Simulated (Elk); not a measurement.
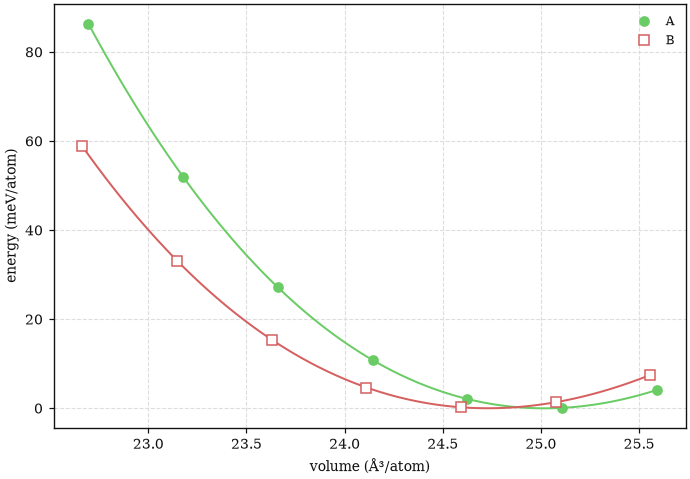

The figure compares two calculations of the energy against volume, each curve from its own zero. The first is for Te₂Pt, space group P-3m1 (No. 164).

The cell holds 3 atoms.

Method: all-electron LAPW DFT, no spin polarisation; energies at scaled volumes of the given cell, shape and fractions fixed, counted from the fit's minimum, third-order Birch-Murnaghan fit (Elk 11.2.3 (patched build)). Level: PBEsol.

k mesh 8×8×5; occupations Fermi–Dirac; smearing width 0.05 eV; potentials APW+lo converged; program settings rgkmax 10.

In the second, Pt is replaced by Pd on all its sites, which gives Te₂Pd in the same structure.

Q: Which of A and B is the second calculation, and what did the change do?

A: B. The equilibrium volume falls from 25.02 to 24.73 Å³/atom (−1.2 %) and the bulk modulus falls from 106 to 92 GPa (−13 %).

For Te₂Pt, limits of the calculation: spin-orbit coupling left out, heavy elements; the atomic fractions, and in a volume scan the shape, are frozen while scaling, which makes layered, chain and framework solids too stiff.

For Te₂Pd, limits of the calculation: the atomic fractions, and in a volume scan the shape, are frozen while scaling, which makes layered, chain and framework solids too stiff.

V0 and the bulk modulus come from third-order Birch–Murnaghan fits.

Time and hardware: of two timed runs behind this (PBEsol equation of state; inputs of 3 atoms), the shorter needed 6.9 min of wall time and the longer 10 min, on 8 threads of Arm Neoverse V1 or Intel Xeon 6975P-C (Granite Rapids). Launch command: `OMP_NUM_THREADS=8 elk`. The hosts were shared with other jobs, which can slow a run.
